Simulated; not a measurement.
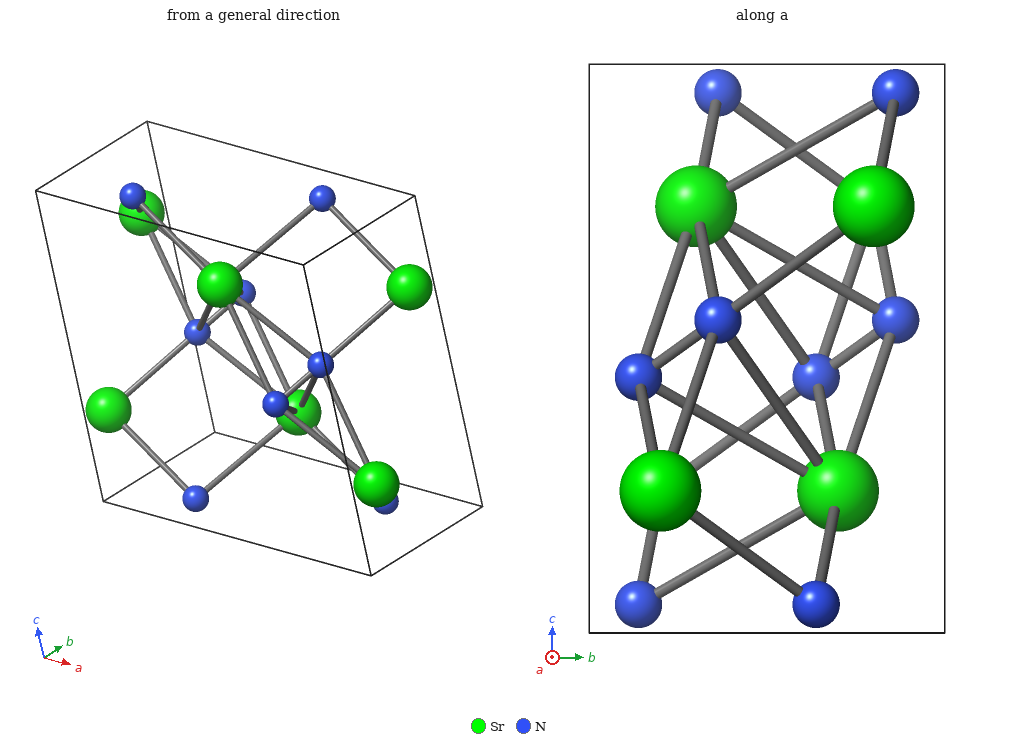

A ball-and-stick rendering, viewed from a general direction and along the a axis. One conventional unit cell is framed, with atoms on its boundary repeated.

The cell is given by a = 6.59 Å, b = 4.10 Å, c = 6.78 Å, α = 90.00°, β = 104.24°, γ = 90.00°.

Pairs joined by sticks: N–N up to 1.65 Å, N–Sr up to 3.07 Å (cut-off distances).

Q: What ratio of elements does the structure have?

A: SrN2. The cell holds 4 Sr, 8 N, counting shared atoms by their share.

Q: Lattice type?

A: Base-centred monoclinic.

Q: Which of the 230 space groups is it?

A: C2/c (No. 15), with Sr on 4e and N on 8f.

Q: What kind of network do the bonds form?

A: With all bonds counted the structure is a three-dimensional framework. Leaving out the bonds to Sr, what remains is separate N2 groups.

The model was built from a measured structure from the Crystallography Open Database, with elements exchanged, so it need not be a known form of the compound. The structure drawn was relaxed with DFT PBEsol, scalar-relativistic, plane waves, PAW.

Time and hardware: the PBEsol cell relaxation behind this (6 atoms in its input) took 92 s on one thread of Arm Neoverse V2, with a peak memory of 0.56 GiB. Launch command: `dft run input.yaml --threads 1 --pin off --max-ram 2560MiB --backend cpu --events-out ev --progress --plain --runs-dir out`. The host was shared with other jobs. The program was a development build.
